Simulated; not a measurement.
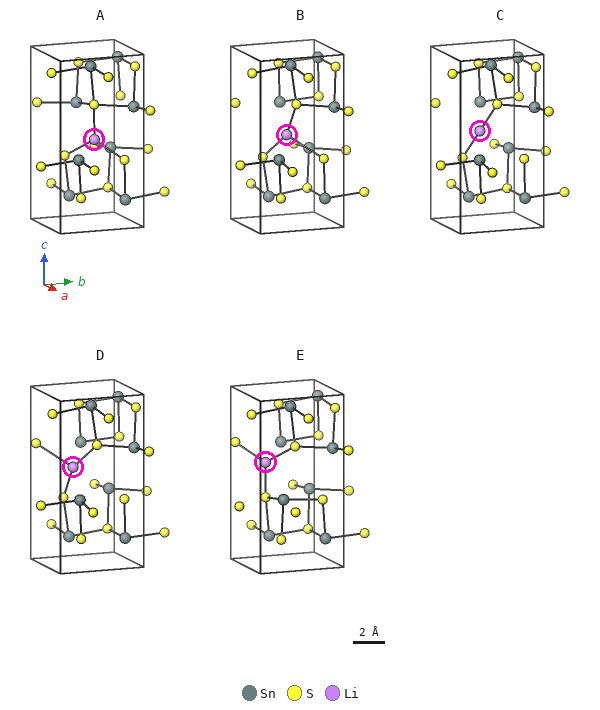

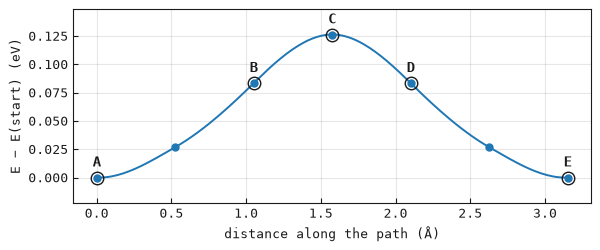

A search for the minimum-energy path of a defect cell of composition LiSn₈S₈ (17 atoms in the cell) by the nudged elastic band. Images are numbered from 0 (start) to 6 (end). Frames A to E are images 0, 2, 3, 4, 6. Style: ball-and-stick. Shown: the simulation cell (origin moved), slightly off an axis. The moving atom is ringed, with any periodic copies. Bonds to atoms that aren't drawn are left out.

All numbers below come from DFT PBE, scalar-relativistic, plane waves, PAW.

Input file:
```yaml
crystal:
  lattice:
    - [0.0, -4.0222570959, -4.4565668466]
    - [0.0, -4.0222570959, 4.4565668466]
    - [-11.4474432809, 0.0, 0.0]
  atoms:
    - { symbol: Sn, position: [0.1829419725, 0.5671011497, 0.3806916472] }
    - { symbol: Sn, position: [0.6893360735, 0.0606587706, 0.3890903057] }
    - { symbol: Sn, position: [0.8110016756, 0.4343579625, 0.6121295272] }
    - { symbol: Sn, position: [0.3156160899, 0.9389365415, 0.6120666917] }
    - { symbol: Sn, position: [0.6741511574, 0.5834296924, 0.1342531094] }
    - { symbol: Sn, position: [0.1663319523, 0.07593145, 0.1342605536] }
    - { symbol: Sn, position: [0.3196061915, 0.4302589292, 0.8731002258] }
    - { symbol: Sn, position: [0.9088332057, 0.841192504, 0.8723511508] }
    - { symbol: S, position: [0.362194461, 0.3877078907, 0.6464479628] }
    - { symbol: S, position: [0.8668283767, 0.8831384569, 0.6463843689] }
    - { symbol: S, position: [0.6372210852, 0.6127737382, 0.3630181767] }
    - { symbol: S, position: [0.137309872, 0.1127840706, 0.3630204186] }
    - { symbol: S, position: [0.8789207631, 0.3992242846, 0.8498766533] }
    - { symbol: S, position: [0.3507639271, 0.8708795903, 0.8498287287] }
    - { symbol: S, position: [0.1322511653, 0.6177825267, 0.1490504421] }
    - { symbol: S, position: [0.6244834983, 0.1256174522, 0.1584342711] }
    - { symbol: Li, position: [0.6183875714, 0.1312790449, 0.9555380155] }
basis:
  ecutwfc: 420
  xc_grid: 2
kpoints:
  mp_grid: { grid: [3, 3, 2], shift: [0.0, 0.0, 0.5] }
hamiltonian:
  xc: pbe
scf:
  occupations: { method: gaussian, width: 0.02 }
output:
  forces: true
neb:
  images: 5
  f_tol: 0.05
  max_iterations: 70
  order_check: false
  final_atoms:
    - { symbol: Sn, position: [0.1889983244, 0.5656420375, 0.3878704728] }
    - { symbol: Sn, position: [0.6843839101, 0.0610634585, 0.3879333083] }
    - { symbol: Sn, position: [0.8170580275, 0.4328988503, 0.6193083528] }
    - { symbol: Sn, position: [0.3106639265, 0.9393412294, 0.6109096943] }
    - { symbol: Sn, position: [0.6803938085, 0.5697410708, 0.1268997742] }
    - { symbol: Sn, position: [0.0911667943, 0.158807496, 0.1276488492] }
    - { symbol: Sn, position: [0.3258488426, 0.4165703076, 0.8657468906] }
    - { symbol: Sn, position: [0.8336680477, 0.92406855, 0.8657394464] }
    - { symbol: S, position: [0.3627789148, 0.3872262618, 0.6369818233] }
    - { symbol: S, position: [0.862690128, 0.8872159294, 0.6369795814] }
    - { symbol: S, position: [0.637805539, 0.6122921093, 0.3535520372] }
    - { symbol: S, position: [0.1331716233, 0.1168615431, 0.3536156311] }
    - { symbol: S, position: [0.8677488347, 0.3822174733, 0.8509495579] }
    - { symbol: S, position: [0.3755165017, 0.8743825478, 0.8415657289] }
    - { symbol: S, position: [0.1210792369, 0.6007757154, 0.1501233467] }
    - { symbol: S, position: [0.6492360729, 0.1291204097, 0.1501712713] }
    - { symbol: Li, position: [0.3816124286, -0.1312790449, 1.0444619845] }
```

Run as
```bash
dft run input.yaml --threads 4 --pin off --max-ram 8192MiB --backend cpu --events-out ev --progress --plain --runs-dir out
```

Read off the barrier and say what moves.

The two ends have the same energy, and the highest point, image 3, lies 0.126 eV above the start. The Li atom travels furthest, 2.25 Å from end to end, along [−3 −3 1], on a path that bends up to 0.12 Å away from the straight line. At the highest image its nearest neighbour (S) is 2.27 Å away, against 2.32 Å at the start, and the surrounding atoms stand up to 0.25 Å off the mean of their end positions. The band converged in 11 iterations, with a climbing image at the top.

Limits of the set-up: the cell has an odd number of electrons but was run without spin polarisation; the periodic images lie only 6.0 Å apart, so the values are limited by the cell's size.

Time and hardware: a run of the PBE path search behind this (17 atoms in its input) took 7.8 min of wall time on 4 threads of Intel Xeon Platinum 8488C (Sapphire Rapids), with a peak memory of 2.7 GiB. The host was shared, and the program was a development build.
